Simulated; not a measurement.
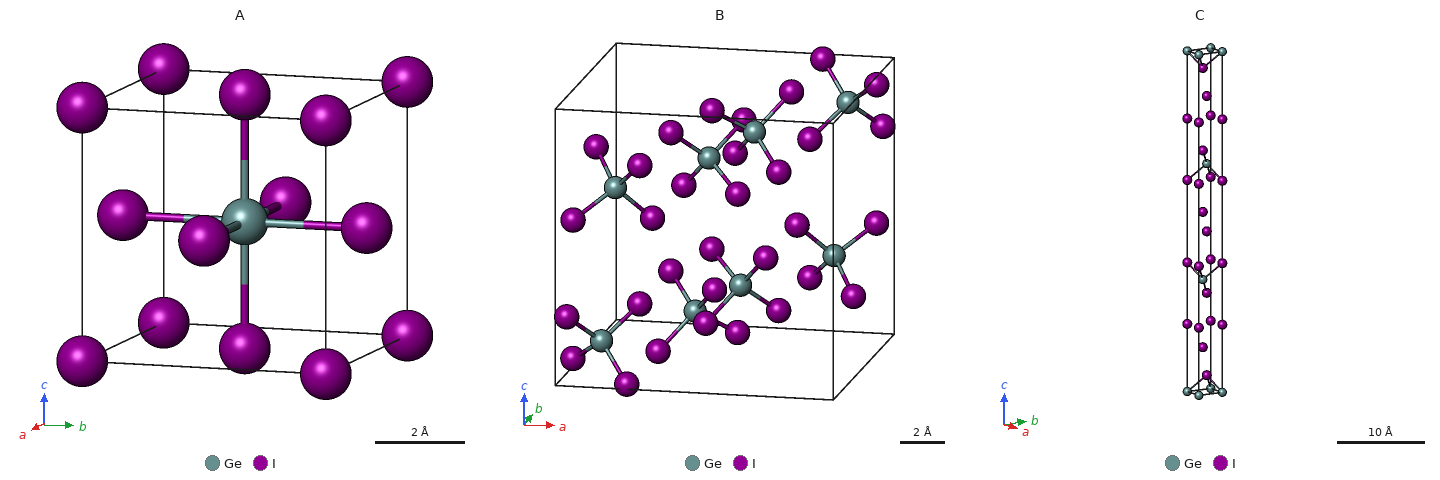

Three structures of GeI4, each relaxed to rest (conventional cells in solid outline, small ones repeated, each panel with its own scale). Method: DFT PBE, scalar-relativistic, plane waves, PAW, without spin polarisation.

Question: Give the type and space group of each panel.

Answer: A: 5 atoms a cell on a primitive cubic lattice, Pm-3m; B: 40 atoms a cell on a primitive cubic lattice, Pa-3; C: 15 atoms a cell on a rhombohedral (trigonal R) lattice, R-3m.

Question: Which of these is lowest in energy, and how far above it do the others lie?

Answer: B, then C (+342 meV/atom) and A (+412 meV/atom), energies at zero smearing.

Question: Collect the results in a table.

Answer:
| panel | structure | E − E(lowest) (meV/atom) | volume (Å³/atom) | gap (eV) |
| --- | --- | --- | --- | --- |
| B | Pa-3 | 0 | 55.1 | 1.94 |
| C | R-3m | 342 | 39.4 | metal |
| A | Pm-3m | 412 | 38.6 | metal |

Some of these may be structure types tried for this composition rather than known phases, and the most stable form need not be among them. Gaps are taken on the k-mesh, the band path or extra points of each run.

Cost: 3 timed runs behind this (PBE cell relaxation; inputs of 5 to 40 atoms) took 48 s to 4 min of wall time each, on 1 to 4 threads of various Arm Neoverse and Intel Xeon processors. The hosts were shared with other jobs. The program was a development build.
